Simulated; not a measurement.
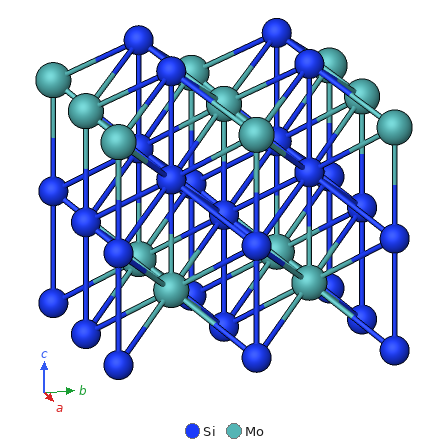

System: Ni on a slab of content Si₂Mo. The picture shows the clean slab (repeated in the plane, vacuum cut away).

Starting cell:
```yaml
crystal:
  lattice:
    - [3.19010, 0.00000, 0.00000]
    - [0.00000, 3.19010, 0.00000]
    - [0.00000, 0.00000, 23.49080]
  atoms:
    - { symbol: Si, position: [0.00000, 0.00000, 0.36184] }
    - { symbol: Mo, position: [0.50000, 0.50000, 0.41676] }
    - { symbol: Si, position: [0.00000, 0.00000, 0.47168] }
    - { symbol: Si, position: [0.50000, 0.50000, 0.52523] }
    - { symbol: Mo, position: [0.00000, 0.00000, 0.58079] }
    - { symbol: Si, position: [0.50000, 0.50000, 0.63164] }
```

One of the inputs:
```
crystal:
  lattice:
    - [3.19007017, 0.0, 0.0]
    - [0.0, 3.19007017, 0.0]
    - [0.0, 0.0, 25.4908154018]
  atoms:
    - { symbol: Si, position: [0.0, 0.0, 0.3334534367] }
    - { symbol: Mo, position: [0.5, 0.5, 0.38406232] }
    - { symbol: Si, position: [0.0, 0.0, 0.4346712031] }
    - { symbol: Si, position: [0.5, 0.5, 0.4840219182] }
    - { symbol: Mo, position: [0.0, 0.0, 0.5352171648] }
    - { symbol: Si, position: [0.5, 0.5, 0.5820857042] }
    - { symbol: Ni, position: [0.0, 0.5, 0.6503455841], spin: 2.0 }
basis:
  ecutwfc: 420
kpoints:
  mp_grid: { grid: [9, 9, 1] }
hamiltonian:
  xc: pbesol
scf:
  occupations: { method: gaussian, width: 0.1 }
output:
  forces: true
  eigenvalues: true
  populations: true
  write_density: true
  write_potential: true
  elf: true
  volumetric_format: npy
magnetization:
  spin_polarized: true
relax:
  adjacent_minimum: "off"
  f_tol: 0.03
  max_steps: 70
  constraints: [{ sites: [0, 1, 2] }]
efield:
  axis: 3
  dipole_correction: true
  ramp_width: 0.04
```

Run as:
```bash
dft run input.yaml --threads 1 --pin off --max-ram 2560MiB --backend cpu --events-out ev --progress --plain --runs-dir out
```

Computed with an electronic-structure code: adsorption at several starting sites on a slab cut from the named crystal, one adsorbate a surface cell, the lower planes held, the adsorption energy counts from the clean slab and the free, spin-polarised adsorbate, negative where bound, plane waves with PAW datasets, Γ-centred k mesh. Level: PBEsol, collinear spin.

- crystal formula: Si2Mo
- crystal space group number: 139
- Miller index h: 0
- Miller index k: 0
- Miller index l: 1
- top plane: Si
- bottom plane: Si
- planes: 6
- surface cell: (1, 1)
- slab thickness as cut: 6.49 Å
- vacuum: 17 Å
- surface area: 10.18 Å²
- wave cutoff: 420 eV
- k mesh: 9×9×1
- occupations: Gaussian
- smearing width: 0.1 eV
- boundary: dipole corrected
- adsorbate: Ni

Sites are named by a rule of distances and placed in fractions of the cell vectors a and b; the slab's top layers relax too; key: 1 = top site at (0.50, 0.50); 2 = bridge site at (0.00, 0.50); 3 = hollow over site at (0.00, 0.00).

Describe the result: the adsorption energy of each starting site.

Among these starts the lowest is no. 3, at −5.382 eV; the next, no. 2, is 0.333 eV higher.

```csv
starting site,adsorption energy (eV),height over highest slab atom (Å),dipole change (e Å)
no. 1,-3.792,2.102,0.016
no. 2,-5.049,1.417,0.001
no. 3,-5.382,0.903,-0.008
```

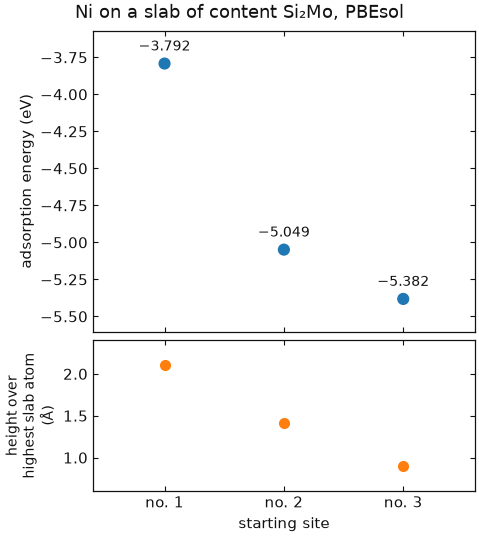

Note: starting moments lost; xc potential rough in thin density.

Time and hardware: 4 timed runs behind this (PBEsol relaxation; inputs of 6 to 7 atoms) took 18 s to 5.8 min of wall time each, on one thread of Intel Xeon Platinum 8488C (Sapphire Rapids) or Intel Xeon Platinum 8559C (Emerald Rapids). The hosts were shared with other jobs. The program was a development build.
